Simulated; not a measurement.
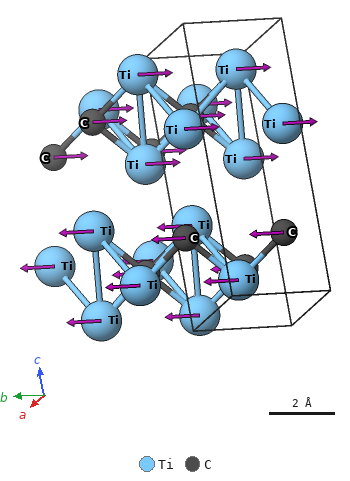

A scan of a crystal of Ti2C (R-3m): a normal mode of wave vector (1/2, 1/2, 1/2) of the primitive cell, folded into a doubled cell, (one arbitrary combination within a set of 2 degenerate modes) is frozen in with the cell fixed, the amplitude being the largest displacement of an atom. The picture shows the reference cell. The purple arrows give the direction of positive displacement. The picture is a ball-and-stick view of the cell of the calculation, repeated 1 × 1 × 1 with one cell outlined, repeated 2 × 2 × 1 with one cell outlined, seen from a free direction.

The calculation used DFT PBEsol, scalar-relativistic, plane waves, PAW. Settings: plane-wave cutoff 420 eV; k-point mesh 18 × 18 × 18; occupations gaussian; smearing width 0.15 eV; no spin polarisation. Energies (free energies at the smearing named) are counted from the relaxed crystal.

```xyz
6
Lattice="1.5264 -2.6438 0.0000 3.0528 0.0000 0.0000 1.5264 -0.8813 9.5455" Properties=species:S:1:pos:R:3 pbc="T T T"
Ti    4.5792   -2.6438    3.5197
Ti    3.0528   -1.7625    8.2924
Ti    3.0528   -1.7625    1.2531
Ti    1.5264   -0.8813    6.0258
C     4.5792   -2.6438    7.1591
C     1.5264   -0.8813    2.3864
```

> What energies does the calculation give (the amplitude: −0.3000, −0.2250, −0.1500, −0.0750, 0.0000, 0.0750, 0.1125, 0.1500, 0.1875, 0.2250, 0.2625, 0.3000 Å)?

```tsv
largest displacement (Å)	ΔE (meV/cell)
−0.3000	217.6
−0.2250	132.7
−0.1500	63.0
−0.0750	16.5
0.0000	0.0
0.0750	16.5
0.1125	36.4
0.1500	63.0
0.1875	95.5
0.2250	132.7
0.2625	173.7
0.3000	217.6
```

Points that are alike by symmetry were computed once.

The harmonic wavenumber of the mode is 87 cm⁻¹, a stable vibration. Of the computed points the lowest is at the amplitude 0.00 Å, 0.0 meV/cell. At the ends of the scan the energy is 217.6 meV/cell (−0.30 Å) and 217.6 meV/cell (0.30 Å). The well is symmetric.

Limits of the set-up: without a dispersion correction the spacing of layers or molecules that only dispersion holds together is unreliable.

Run times: 8 of the runs behind this (PBEsol single point; inputs of 6 atoms) took 40 s to 1.8 min of wall time each (median 85 s), on 2 threads of Arm Neoverse V2 or Intel Xeon at 2.7 GHz. Launch command: `dft run input.yaml --threads 2 --pin off --max-ram 5120MiB --backend cpu --events-out ev --progress --plain --runs-dir out`. The hosts were shared, and the program was a development build.
